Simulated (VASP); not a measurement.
**Energy of HfN along an even scaling of the cell**

System: HfN (F-43m, 2 atoms in the cell).
Method: Kohn-Sham DFT of a periodic cell, PBE, VASP PAW PBE potentials, recommended, no spin polarisation (VASP 6.6.1).

The 7 runs differ only in the geometry, by an even scaling of the cell at fixed fractional positions. The structure derives from a Materials Project entry.

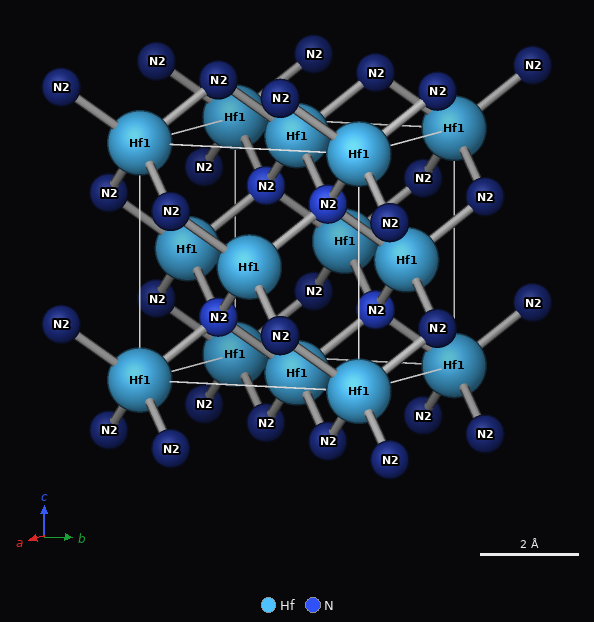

Figure 1. The structure of run 4 (ball-and-stick view of the cell 4 times as large as that of the calculation, set on its symmetry axes, seen at an oblique angle; neighbours outside the cell are drawn fainter; atoms are numbered from 1 in the order of the input).

### INCAR of run 4
```
  PREC = Accurate
  ENCUT = 520
  EDIFF = 1E-7
  ISMEAR = -1
  SIGMA = 0.05
  LREAL = False
  LASPH = True
  NELM = 100
  ALGO = Normal
  ISIF = 2
  LWAVE = False
  LCHARG = True
  GGA = PE
  LELF = True
  LVHAR = True
  NBANDS = 14
```

### KPOINTS of run 4
```
regular mesh
0
Gamma
  9 9 9
```

### POSCAR of run 4
```
HfN
1.0
    0.0000000000      2.4548220000      2.4548220000
    2.4548220000      0.0000000000      2.4548220000
    2.4548220000      2.4548220000      0.0000000000
Hf N
1 1
Direct
    0.0000000000      0.0000000000      0.0000000000
    0.2500000000      0.2500000000      0.2500000000
```

Command:
```bash
cat potpaw_PBE.64/Hf_pv/POTCAR potpaw_PBE.64/N/POTCAR > POTCAR
mpirun -np 1 vasp_std > vasp.out
```

Lattice vectors (Å) and fractional positions of run 4:
```
   0.000000    2.454822    2.454822
   2.454822    0.000000    2.454822
   2.454822    2.454822    0.000000
Hf  0.000000  0.000000  0.000000
N   0.250000  0.250000  0.250000
```

Run 3 has the same physical settings and fractional positions; its lattice vectors (Å) are:
```
   0.000000    2.438346    2.438346
   2.438346    0.000000    2.438346
   2.438346    2.438346    0.000000
```

### Results, with one run withheld

```tsv
run	volume per atom (Å³)	free energy per atom, from the lowest run given (meV)	pressure (GPa)
1	13.906	34.22	13.21
2	14.201	14.36	8.22
3	14.497	?	?
4	14.793	0.00	−0.33
5	15.089	3.91	−4.00
6	15.385	14.27	−7.31
7	15.681	30.44	−10.30
```

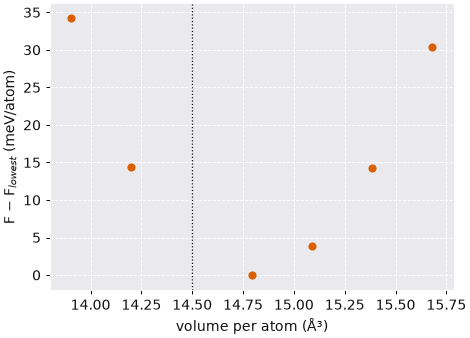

Figure 2. Free energy per atom of the runs given; the dotted line marks run 3.

Estimate the energy of run 3 from the others.

A cubic polynomial in V^(−2/3) (the Birch–Murnaghan form), fitted to the 6 runs given, misses them by at most 0.01 meV per atom. With x = V^(−2/3) − 0.16574 Å⁻², it reads F = 0.068756 − 510.83 x + 7.2937e+05 x² + 3.7091e+05 x³ (meV per atom). At run 3 it gives 3.22 meV per atom, and the run itself gives 3.24. The slope of the fit gives a pressure −dF/dV of 3.81 GPa there, and the run prints 3.73 GPa. The two needn't agree exactly: the fit is approximate, and the printed stress carries an error of its own. The fit has its minimum at 14.774 Å³ per atom, where V d²F/dV² gives 194 GPa: the bulk modulus at this level, since symmetry fixes the shape and the positions.

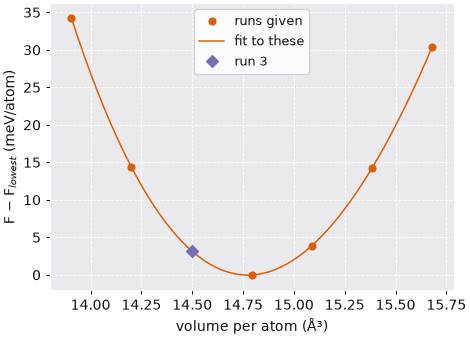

Figure 3. The fit and the withheld run.

### OSZICAR and lines of OUTCAR (run 3)
```
N       E                     dE             d eps       ncg     rms          rms(c)
DAV:   1     0.451333145967E+02    0.45133E+02   -0.77295E+03   980   0.974E+02
DAV:   2    -0.221417923396E+02   -0.67275E+02   -0.63150E+02  1318   0.240E+02
DAV:   3    -0.248020238683E+02   -0.26602E+01   -0.26507E+01  1124   0.391E+01
DAV:   4    -0.248165777271E+02   -0.14554E-01   -0.14553E-01  1142   0.347E+00
DAV:   5    -0.248167220693E+02   -0.14434E-03   -0.14434E-03  1172   0.305E-01    0.556E+01
DAV:   6    -0.213275495715E+02    0.34892E+01   -0.12832E+01  1070   0.249E+01    0.402E+01
DAV:   7    -0.212346135860E+02    0.92936E-01   -0.67828E-01  1016   0.738E+00    0.254E+01
DAV:   8    -0.212240967306E+02    0.10517E-01   -0.98485E-02  1196   0.285E+00    0.681E+00
DAV:   9    -0.212163229564E+02    0.77738E-02   -0.20860E-02  1070   0.109E+00    0.173E+00
DAV:  10    -0.212162704941E+02    0.52462E-04   -0.15571E-03  1208   0.357E-01    0.254E-01
DAV:  11    -0.212162446621E+02    0.25832E-04   -0.99448E-05  1130   0.930E-02    0.108E-01
DAV:  12    -0.212162421327E+02    0.25294E-05   -0.23632E-05  1262   0.383E-02    0.144E-02
DAV:  13    -0.212162420148E+02    0.11784E-06   -0.12283E-06  1082   0.105E-02    0.931E-03
DAV:  14    -0.212162420422E+02   -0.27326E-07   -0.90260E-08   900   0.256E-03
   1 F= -.21216242E+02 E0= -.21213427E+02  d E =-.562986E-02
[... from OUTCAR:]
  free energy    TOTEN  =       -21.21624204 eV
  energy without entropy =      -21.21061219  energy(sigma->0) =      -21.21342711
 E-fermi :   5.9242     XC(G=0): -11.3179     alpha+bet :-12.1997
  free  energy   TOTEN  =       -21.2162420422 eV
  energy  without entropy=      -21.2106121856  energy(sigma->0) =      -21.21342711
```

Notes: Spin–orbit coupling is left out, which matters for Hf. The cell holds an odd number of electrons but the run has no spin polarisation.

Wall times with 2 atoms in the input: PBE equation of state (6 runs), 14 to 15 s each; PBE single point, 16 s. They ran on one MPI rank of Intel Xeon Platinum 8488C (Sapphire Rapids). The times give a sense of scale, and aren't a controlled comparison. The hosts were shared with other jobs.
